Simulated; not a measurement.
# MnSi₁₅C₁₆: geometry relaxation (part 1 of 3)

The run: geometry relaxation of MnSi₁₅C₁₆ (defect cell, 32 atoms in the cell). Method and program: DFT PBE, scalar-relativistic, plane waves, PAW, spin-polarised.

The structure derives from a Materials Project entry. It belongs to a series of runs on one base structure; here: Mn on a Si site (d), charge +0, atoms relaxed at the host's cell. Figures and captions count atoms from 1; the log counts them from 0 in places.

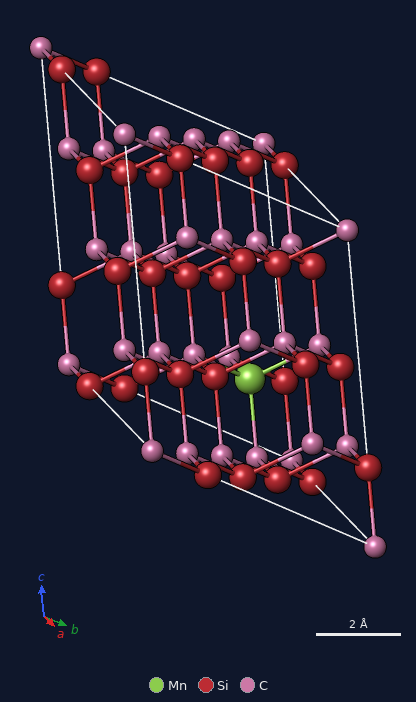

Fig. 1: The input geometry (ball-and-stick view of the cell of the calculation, seen slightly off an axis).

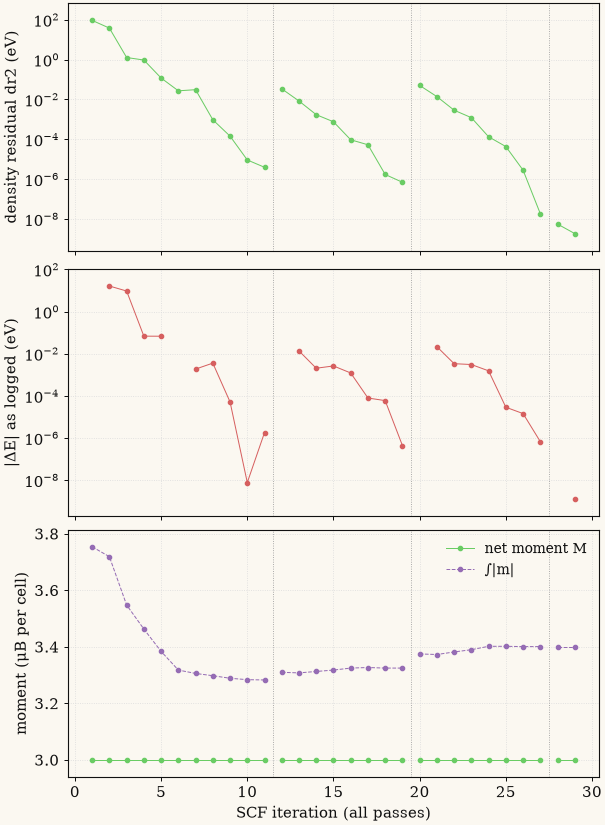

Fig. 2: Convergence of the self-consistent field: density residual dr2, size of the energy change and magnetic moment against the SCF iteration. The dotted lines part the SCF passes of the relaxation: geometry steps, rejected trials and re-solves on a re-selected basis. The passes take 11, 8, 8 and 2 iterations. The net moment stays at 3.0 μB per cell.

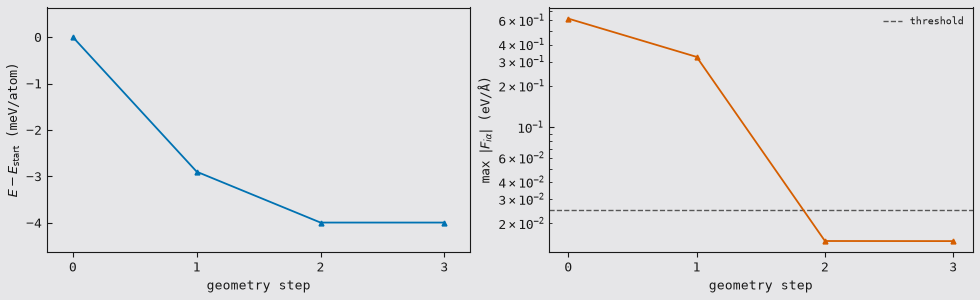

Fig. 3: Progress of the relaxation, step by step (the first geometry is step 0 here and step 1 in the log).

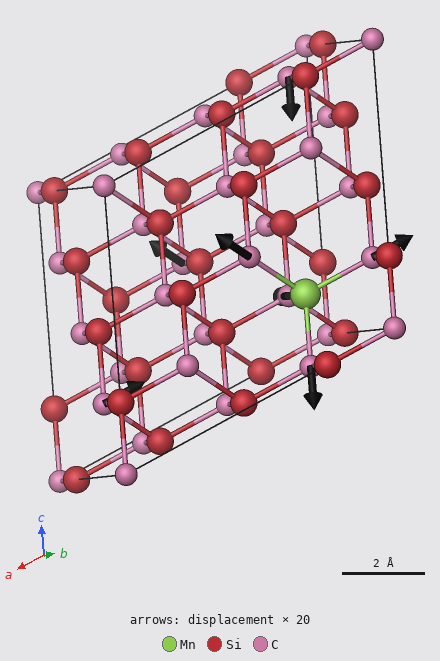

Fig. 4: The starting structure with the displacements as black arrows, magnified 20 times (ball-and-stick view of the cell of the calculation, seen at an oblique angle). Over 3 geometry steps the energy falls by 4.0 meV per atom. Largest force component: 0.62 eV/Å at the start, 0.015 eV/Å at the end. The largest moves, 0.058 Å, are those of C17, C24, C26 and C32. Largest moves by element: C 0.058 Å, Si 0.011 Å. Mn stays in place. The cell stays as it was. Among the contacts that change: Mn1–C17 1.896 → 1.955 Å. Among the angles that change: C24–Si2–C30 109.5° → 107.4°. (Atoms are counted from 1 in the order of the input.)

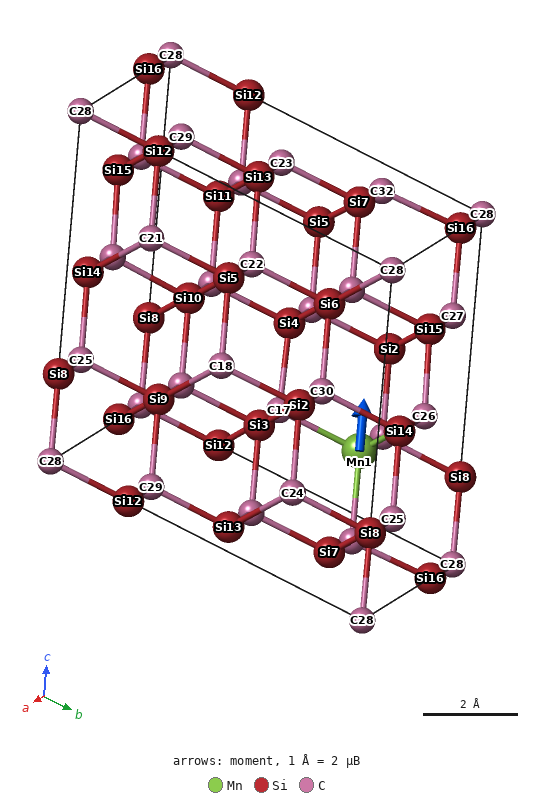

Fig. 5: Magnetic moments of the sites as blue arrows (ball-and-stick view of the cell of the calculation, seen slightly off an axis; atoms are numbered from 1 in the order of the input); small moments hardly show. The run is collinear, so the axis drawn is arbitrary. Site moments: Mn1 (2.30 μB). They are counted near the atoms and needn't add up to the moment of the cell.

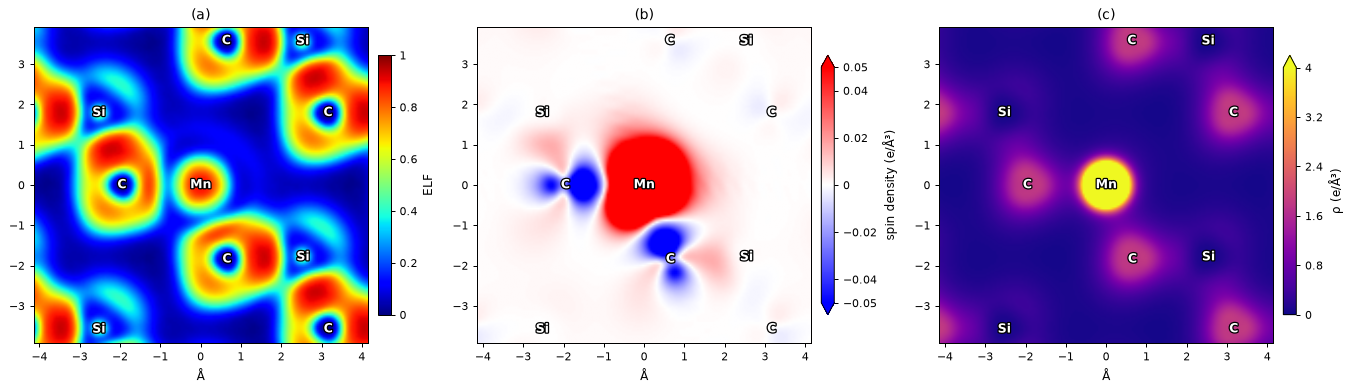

Fig. 6: (a) ELF; (b) spin density (up minus down); (c) valence charge density (pseudo) on the (001) plane of the calculation cell. Atoms in the plane: Mn, Si and C. Si–C (1.89 Å): the density is about 0.87 e/Å³ at the midpoint; the ELF peaks at about 0.95 between the atoms (a shared electron pair). Mn–C (1.95 Å): ρ is about 0.85 e/Å³ halfway; the ELF is about 0.45 at the midpoint. Away from the nuclei the density in this plane falls to 0.05 e/Å³ at its lowest. The strong features right at Mn lie inside the PAW spheres (semicore, d or f shells) and say nothing about bonding. The spin density sits on Mn: +2.3 μB in one cell of 32 atoms: a single local moment. The cell of the calculation (32 atoms) carries 3.0 μB net. The fields are those of the smooth PAW valence density.

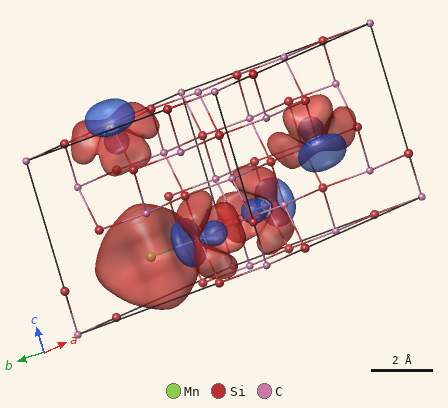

Fig. 7: Isosurfaces of the magnetisation density (up minus down) at +0.006 (red) and −0.006 e/Å³ (blue), seen at an oblique angle. Sticks mark near contacts. The outline is the calculation cell. The spin density sits on Mn: +2.3 μB in one cell of 32 atoms: a single local moment. The cell of the calculation (32 atoms) carries 3.0 μB net.

These pictures come from the run below.

### Input
```yaml
crystal:
  lattice:
    - [-4.3797259407, -4.3797259407, 4.3797259407]
    - [4.3797259407, -4.3797259407, -4.3797259407]
    - [4.3797259407, 4.3797259407, 4.3797259407]
  atoms:
    - { symbol: Mn, position: [0.25, 0.75, 0.25], spin: 4.0 }
    - { symbol: Si, position: [0.0, 0.75, 0.5] }
    - { symbol: Si, position: [0.5, 0.5, 0.25] }
    - { symbol: Si, position: [0.25, 0.5, 0.5] }
    - { symbol: Si, position: [0.0, 0.5, 0.75] }
    - { symbol: Si, position: [0.75, 0.75, 0.75] }
    - { symbol: Si, position: [0.5, 0.75, 0.0] }
    - { symbol: Si, position: [0.0, 0.0, 0.25] }
    - { symbol: Si, position: [0.75, 0.25, 0.25] }
    - { symbol: Si, position: [0.5, 0.25, 0.5] }
    - { symbol: Si, position: [0.25, 0.25, 0.75] }
    - { symbol: Si, position: [0.0, 0.25, 0.0] }
    - { symbol: Si, position: [0.75, 0.5, 0.0] }
    - { symbol: Si, position: [0.75, 0.0, 0.5] }
    - { symbol: Si, position: [0.5, 0.0, 0.75] }
    - { symbol: Si, position: [0.25, 0.0, 0.0] }
    - { symbol: C, position: [0.25, 0.5, 0.25] }
    - { symbol: C, position: [0.0, 0.5, 0.5] }
    - { symbol: C, position: [0.5, 0.25, 0.25] }
    - { symbol: C, position: [0.25, 0.25, 0.5] }
    - { symbol: C, position: [0.0, 0.25, 0.75] }
    - { symbol: C, position: [0.75, 0.5, 0.75] }
    - { symbol: C, position: [0.5, 0.5, 0.0] }
    - { symbol: C, position: [1.0, 0.75, 0.25] }
    - { symbol: C, position: [0.75, 0.0, 0.25] }
    - { symbol: C, position: [0.5, 0.0, 0.5] }
    - { symbol: C, position: [0.25, 0.0, 0.75] }
    - { symbol: C, position: [0.0, 0.0, 0.0] }
    - { symbol: C, position: [0.75, 0.25, 0.0] }
    - { symbol: C, position: [0.75, 0.75, 0.5] }
    - { symbol: C, position: [0.5, 0.75, 0.75] }
    - { symbol: C, position: [0.25, 0.75, 0.0] }
  host:
    lattice:
      - [0.0, 2.1898629703, 2.1898629703]
      - [2.1898629703, 0.0, 2.1898629703]
      - [2.1898629703, 2.1898629703, 0.0]
    atoms:
      - { symbol: Si, position: [0.25, 0.25, 0.25] }
      - { symbol: C, position: [0.0, 0.0, 0.0] }
basis:
  ecutwfc: 420
  xc_grid: 2
kpoints:
  mp_grid: { grid: [4, 4, 4], shift: [0.5, 0.5, 0.5] }
hamiltonian:
  xc: pbe
scf:
  occupations: { method: gaussian, width: 0.01 }
output:
  forces: true
  stress: false
  eigenvalues: true
  populations: true
  charged_corrections:
    defect_position: [0.25, 0.75, 0.25]
    epsilon: [[10.3878, 0.0, 0.0], [0.0, 10.3878, 0.0], [0.0, 0.0, 10.3878]]
  write_density: true
  write_potential: true
  elf: true
  volumetric_format: npy
magnetization:
  spin_polarized: true
relax:
  adjacent_minimum: "off"
  f_tol: 0.025
  max_steps: 45
```

Launch command:
```bash
dft run input.yaml --threads 4 --pin off --max-ram 8192MiB --backend cpu --events-out ev --progress --plain --runs-dir out
```

### The program's output
```
Engine: dft, aarch64-unknown-linux-gnu
Pseudopotentials: kind: paw
Pseudopotential: Mn, paw, valence charge 15, recommended cutoff 420 eV (normal), Mn.paw
Pseudopotential: Si, paw, valence charge 4, recommended cutoff 420 eV (normal), Si.paw
Pseudopotential: C, paw, valence charge 4, recommended cutoff 420 eV (normal), C.paw
Functional definition: PBE
  parameter kappa = 0.804
  parameter beta = 0.06672455060314922
  exchange = pbe_x(kappa = kappa, mu = beta*pi^2/3)
  correlation = pbe_c(beta = beta)
Crystal: 32 atoms, lattice volume = 336.048 Å³
Basis set: ecut = 420 eV, 6603 PW (Γ), exchange–correlation on 108×108×108 points (8 copies of the dense FFT grid, shifted against one another)
Bands: 104, of which v1, the nominal top of the filled ones, is band 70 counted from 1 (69 counted from 0)
Symmetry: 24 space group operations
Space group: I-43m (ITA 217), of the structure as read, at distance tolerance 7.0e-5 Å
Magnetic group: BNS 217.78 (UNI 1580), of the structure as read, at distance tolerance 7.0e-5 Å
k-points: 6 of 64 (time reversal used)
Non-local potential: Mn, projectors of the file, l = 0: 3, l = 1: 2, l = 2: 3, l = 3: 1
Non-local potential: Si, projectors of the file, l = 0: 2, l = 1: 2, l = 2: 2
Non-local potential: C, projectors of the file, l = 0: 2, l = 1: 2, l = 2: 1
PAW form: soft (Blöchl's): semilocal exchange-correlation on the pseudo side does not see the compensation charge
PAW one-centre angular grid: Mn, 590 points (default); XC on 64 Gauss nodes
PAW one-centre angular grid: Si, 110 points (default); XC on 64 Gauss nodes
PAW one-centre angular grid: C, 110 points (default); XC on 64 Gauss nodes
Initial density: superposition of atomic densities (chi_scale 0.1, normalization cell, long waves kept (reshape's long-wave potential 0.17 eV rms))
Starting moments: Σ|m| = 4 μB on 1 of 32 sites
Initial wavefunctions: pseudopotential atomic-orbital guess
Functional: x = pbe(κ = 0.804, μ = 0.2195149727645171), c = pbe(β = 0.06672455060314922)
SCF iter   1: F=—  HF=-17480.454482 eV  |F-HF|=—  |Δ(HF+E_count)|=         —  Δρ=7.58e-2 (↑7.16e-2 ↓7.58e-2)  dr2=9.25e1  dr2_m=2.99e-1  M=3.000 μB ∫|m|=3.754 μB  β_m=0.30  ethr=3.10e-3  ⟨swp⟩=6.0  Hψ=5515  notcnv=0  defer=110
Mixer restart at iter 1: flushing history
preconditioner: auto → Kerker (q_TF=auto, 2.355 Å⁻¹)  [metal: Δε(μ)=0.007 eV  Ē_g=12.279 eV  σ=0.010 eV  W_gap=0.40  n_scr=78 (ndim 8)  ℏωp=23.2 eV  f_vac=0.000  D(μ)=32.88/eV (n_scr^D=428)]
spin=Collinear: Kerker preconditioning applied to the charge; magnetization (m = ρ↑ − ρ↓) channel mixes plain (no charge-response kernel on spin).
SCF iter   2: F=—  HF=-17464.076780 eV  |F-HF|=—  |Δ(HF+E_count)|=    1.64e1  Δρ=4.84e-2 (↑4.43e-2 ↓4.84e-2)  dr2=3.80e1  dr2_m=2.31e-1  M=3.000 μB ∫|m|=3.719 μB  β_m=0.54  ethr=3.10e-3  ⟨swp⟩=3.0  Hψ=2328  notcnv=0  defer=341
preconditioner: auto → Resta (q_TF=auto, 2.355 Å⁻¹)  ε∞=4.8  [insulator: Δε(μ)=0.022 eV  Ē_g=11.953 eV  σ=0.010 eV  W_gap=0.77  n_scr=78 (ndim 8)  ℏωp=23.2 eV  f_vac=0.000  D(μ)=19.38/eV (n_scr^D=200)  ε∞_Penn≈4.8]
spin=Collinear: Resta preconditioning applied to the charge; magnetization (m = ρ↑ − ρ↓) channel mixes plain (no charge-response kernel on spin).
SCF iter   3: F=—  HF=-17454.593694 eV  |F-HF|=—  |Δ(HF+E_count)|=    9.48e0  Δρ=1.88e-2 (↑1.88e-2 ↓1.12e-2)  dr2=1.27e0  dr2_m=2.91e-1  M=3.000 μB ∫|m|=3.548 μB  β_m=0.67  ethr=3.10e-3  ⟨swp⟩=3.6  Hψ=2271  notcnv=0  defer=340
SCF iter   4: F=—  HF=-17454.525413 eV  |F-HF|=—  |Δ(HF+E_count)|=   6.83e-2  Δρ=1.00e-2 (↑6.32e-3 ↓1.00e-2)  dr2=9.49e-1  dr2_m=1.62e-2  M=3.000 μB ∫|m|=3.463 μB  β_m=0.64  ethr=9.11e-4  ⟨swp⟩=2.7  Hψ=2385  notcnv=0  defer=343
SCF iter   5: F=—  HF=-17454.457644 eV  |F-HF|=—  |Δ(HF+E_count)|=   6.78e-2  Δρ=5.67e-3 (↑5.67e-3 ↓1.07e-3)  dr2=1.19e-1  dr2_m=2.17e-2  M=3.000 μB ∫|m|=3.384 μB  β_m=0.69  ethr=6.83e-4  ⟨swp⟩=3.0  Hψ=2203  notcnv=0  defer=343
SCF iter   6: F=—  HF=-17454.483175 eV  |F-HF|=—  |Δ(HF+E_count)|=         —  Δρ=3.43e-3 (↑3.43e-3 ↓1.04e-3)  dr2=2.71e-2  dr2_m=1.43e-2  M=3.000 μB ∫|m|=3.318 μB  β_m=0.69  ethr=8.55e-5  ⟨swp⟩=2.6  Hψ=1937  notcnv=0  defer=340
Mixer restart at iter 6: flushing history
SCF iter   7: F=—  HF=-17454.485040 eV  |F-HF|=—  |Δ(HF+E_count)|=   1.87e-3  Δρ=1.75e-3 (↑1.75e-3 ↓1.49e-3)  dr2=3.09e-2  dr2_m=2.43e-4  M=3.000 μB ∫|m|=3.306 μB  β_m=0.57  ethr=1.95e-5  ⟨swp⟩=3.0  Hψ=2219  notcnv=0  defer=340
SCF iter   8: F=—  HF=-17454.481456 eV  |F-HF|=—  |Δ(HF+E_count)|=   3.58e-3  Δρ=8.95e-4 (↑8.95e-4 ↓3.90e-4)  dr2=9.57e-4  dr2_m=1.21e-3  M=3.000 μB ∫|m|=3.298 μB  β_m=0.66  ethr=1.95e-5  ⟨swp⟩=2.8  Hψ=2275  notcnv=0  defer=340
SCF iter   9: F=—  HF=-17454.481507 eV  |F-HF|=—  |Δ(HF+E_count)|=   5.14e-5  Δρ=2.65e-4 (↑2.34e-4 ↓2.65e-4)  dr2=1.44e-4  dr2_m=1.68e-4  M=3.000 μB ∫|m|=3.289 μB  β_m=0.63  ethr=6.88e-7  ⟨swp⟩=2.0  Hψ=2194  notcnv=0  defer=340
SCF iter  10: F=—  HF=-17454.481507 eV  |F-HF|=—  |Δ(HF+E_count)|=   7.66e-9  Δρ=6.34e-5 (↑2.19e-5 ↓6.34e-5)  dr2=9.20e-6  dr2_m=5.08e-6  M=3.000 μB ∫|m|=3.284 μB  β_m=0.74  ethr=1.04e-7  ⟨swp⟩=2.4  Hψ=1963  notcnv=0  defer=340
SCF iter  11: F=-17454.481505 eV  HF=-17454.481509 eV  |F-HF|=3.43e-6  |Δ(HF+E_count)|=   1.81e-6  Δρ=2.14e-5 (↑2.14e-5 ↓1.21e-5)  dr2=3.95e-6  dr2_m=9.83e-8  M=3.000 μB ∫|m|=3.283 μB  ethr=6.62e-9  ⟨swp⟩=17.1  Hψ=11773  notcnv=0
SCF 1 converged in 11 iterations: F = -17454.481505 eV  dr2 = 3.95e-6
  greatest PAW one-centre occupation: 1.000 electrons in one spin orbital (limit 2), on the Mn atom at site 0 (counted from 0), in its partial waves of l = 1
relax step   1: F+E_penalty+E_count = -17454.48150531 eV  Δ(F+E_penalty+E_count) = +0.000e0 eV  max|allowed force component| = 6.171e-1 eV/Å  Δτ_max = 0.0000 Å  (11 SCF iters, dr2 threshold 1.56e-5 eV, accepted)
Initial density: handed on by an earlier stage of this run
Starting moments: Σ|m| = 4 μB on 1 of 32 sites; this step starts from the density that it was given
Initial wavefunctions: those handed on with the density
iter 1 solved again at ethr=2.47e-5 eV; its pass at ethr=3.10e-3 eV (dr2=3.43e-2 eV) is discarded
```

The PBE relaxation behind this (32 atoms in its input) needed 86 s on 4 threads of Arm Neoverse V1, with a peak memory of 1.2 GiB. The machine was shared with other jobs. The program was a development build.
